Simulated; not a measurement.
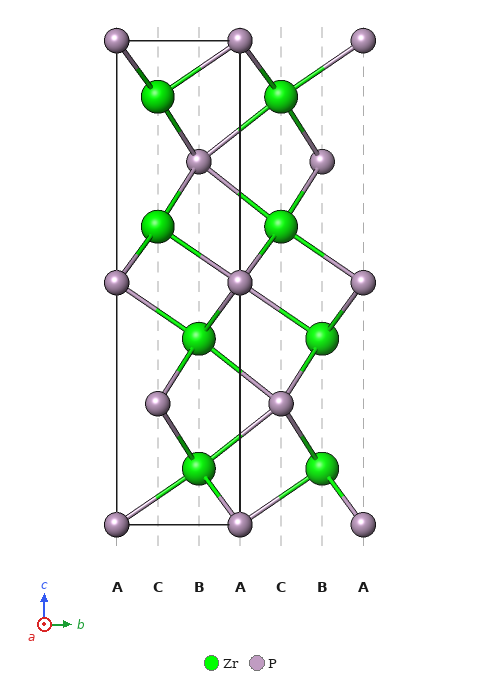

The picture looks along a close-packed row of the hexagonal mesh; c points upwards. The dashed lines mark the three columns A (0, 0), B (1/3, 2/3) and C (2/3, 1/3). The sequence starts with the first layer at or above the cell's origin.

The compound is ZrP, taken as the geometry relaxed with DFT PBE, scalar-relativistic, plane waves, PAW.

### Read off the stacking sequence over one period.

P(A) – Zr(B) – P(C) – Zr(B) – P(A) – Zr(C) – P(B) – Zr(C) (eight layers in 12.59 Å).

### How are the P layers alone stacked?

P layers alone: ACAB, a mixed type, (ch) in Jagodzinski's notation.

### Which positions between or in the P layers do the other atoms fill?

Zr: four octahedral sites, counted in one hexagonal cell.

Heights of the layers:

```json
{"layer": "1", "atoms (column)": "P(A)", "height (Å)": "0.00", "to next (Å)": "1.46"}
{"layer": "2", "atoms (column)": "Zr(B)", "height (Å)": "1.46", "to next (Å)": "1.69"}
{"layer": "3", "atoms (column)": "P(C)", "height (Å)": "3.15", "to next (Å)": "1.69"}
{"layer": "4", "atoms (column)": "Zr(B)", "height (Å)": "4.84", "to next (Å)": "1.46"}
{"layer": "5", "atoms (column)": "P(A)", "height (Å)": "6.29", "to next (Å)": "1.46"}
{"layer": "6", "atoms (column)": "Zr(C)", "height (Å)": "7.75", "to next (Å)": "1.69"}
{"layer": "7", "atoms (column)": "P(B)", "height (Å)": "9.44", "to next (Å)": "1.69"}
{"layer": "8", "atoms (column)": "Zr(C)", "height (Å)": "11.13", "to next (Å)": "1.46"}
```

Timing: the PBE cell relaxation behind this (8 atoms in its input) took 95 s (wall time) on one thread of Arm Neoverse V2. The command was `dft run input.yaml --threads 1 --pin off --max-ram 2048MiB --backend cpu --events-out ev --progress --plain --runs-dir out`. The host was shared, so the time is rough. The program was a development build.
